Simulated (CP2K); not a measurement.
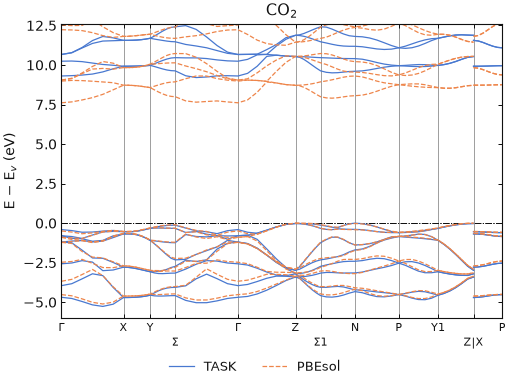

Band structures of CO2, space group I-42d (No. 122), 6 atoms in the primitive cell (a = 3.949 Å, c = 6.028 Å (tetragonal axes)), by two methods on the same cell. Each is counted from its own valence-band top.

Question: How do the methods compare?

Answer: TASK gives a gap of 9.21 eV along the path and PBEsol gives a gap of 7.61 eV along the path. Over the top 3 filled bands the two differ by 0.03 eV on average.

Settings. TASK: POTENTIAL_UZH O GTH-SCAN-q6, C GTH-SCAN-q4; TZVP-MOLOPT-SCAN-GTH basis, no spin polarisation, no spin-orbit coupling, 9×9×9 k mesh, Fermi-Dirac smearing of 0.026 eV (CP2K 2026.2). PBEsol: POTENTIAL_UZH O GTH-PBE-q6, C GTH-PBE-q4; TZVP-MOLOPT-PBE-GTH basis, no spin polarisation, no spin-orbit coupling, 9×9×9 k mesh, Fermi-Dirac smearing of 0.1 eV (CP2K 2026.2).

In reduced coordinates of the cell that was run, X is (0.5, −0.5, 0), Y is (0.5, −0.5, 0.215), Σ is (0.357, −0.357, 0.357), Z is (0.5, 0.5, −0.5), Σ1 is (0.643, 0.357, −0.357), N is (0.5, 0, 0), P is (0.75, −0.25, −0.25) and Y1 is (0.785, 0.215, −0.5). Bands are joined in order of energy. The cell is at −0 GPa in PBEsol and 7 GPa in TASK. The potentials were made for another functional. The basis of atomic orbitals isn't converged, which shifts gaps and empty levels. The cell comes from a database of computed structures, and whether it is the stable form of this composition wasn't checked. LDA, GGA and most meta-GGA functionals understate gaps.

Wall time of the runs with 6 atoms in the input: PBEsol band structure, 26 s on 3 MPI ranks of Arm Neoverse V2; TASK band structure, 50 s on 3 MPI ranks of Arm Neoverse V1. Launch command: `OMP_NUM_THREADS=1 mpirun -n 3 cp2k.psmp -i co2_bands.inp -o co2_bands.out`. This isn't a like-for-like benchmark. The hosts were shared with other jobs, which can slow a run.
